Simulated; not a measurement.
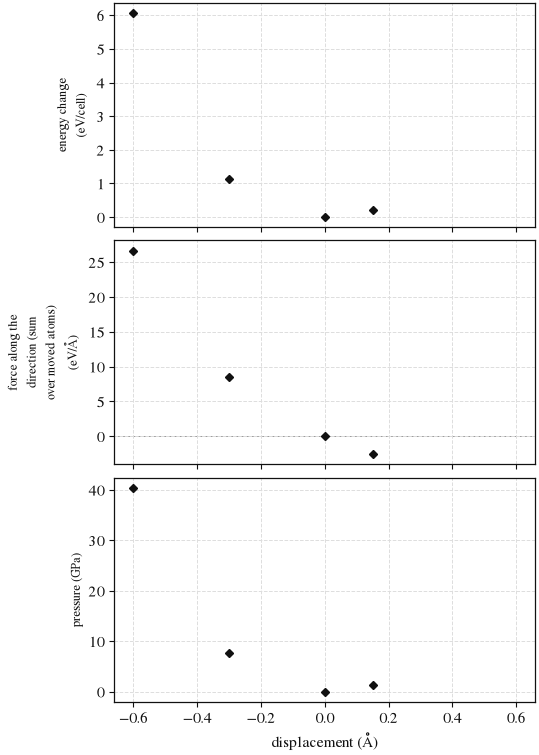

Plotted: energy change, force along the direction (sum over moved atoms) and pressure against displacement for SiC, space group P6_3mc (No. 186).

Starting cell:
```yaml
crystal:
  lattice:
    - [3.07520, 0.00000, 0.00000]
    - [-1.53760, 2.66320, 0.00000]
    - [0.00000, 0.00000, 5.04817]
  atoms:
    - { symbol: Si, position: [0.33333, 0.66667, 0.00460] }
    - { symbol: Si, position: [0.66667, 0.33333, 0.50460] }
    - { symbol: C, position: [0.33333, 0.66667, 0.38040] }
    - { symbol: C, position: [0.66667, 0.33333, 0.88040] }
```

How it was computed, with an electronic-structure code: one atom of a crystal moved along a line, all else fixed, by plane-wave density functional theory with PAW datasets, free energies less that of the undisturbed cell, pressure positive in compression; scalar-relativistic. Level: r2SCAN, no spin polarisation.

wave cutoff 500 eV; k mesh 12×12×6; occupations Gaussian; smearing width 0.05 eV; k shift (0, 0, 0) (mesh steps); start relaxed; moved atom 3; direction (0.7071, 0.7071, 0) (Cartesian unit vector).

The points at displacement 0.45 Å and 0.60 Å are left out of the plot. What values does the calculation give there?

| displacement (Å) | energy change (eV/cell) | force along the direction (sum over moved atoms) (eV/Å) | pressure (GPa) |
| --- | --- | --- | --- |
| 0.45 | 1.55 | −6.0 | 9.9 |
| 0.60 | 2.53 | −7.0 | 16.0 |

Time and hardware: 6 of the runs behind this (r2SCAN single point; inputs of 4 atoms) needed 16 s to 1.8 min of wall time each (median 79 s), on one thread of Intel Xeon at 2.5 GHz (Skylake/Cascade Lake). Launch command: `dft run input.yaml --threads 1 --pin off --max-ram 2560MiB --backend cpu --events-out ev --progress --plain --runs-dir out`. The hosts were shared, so the times are rough. The program was a development build.
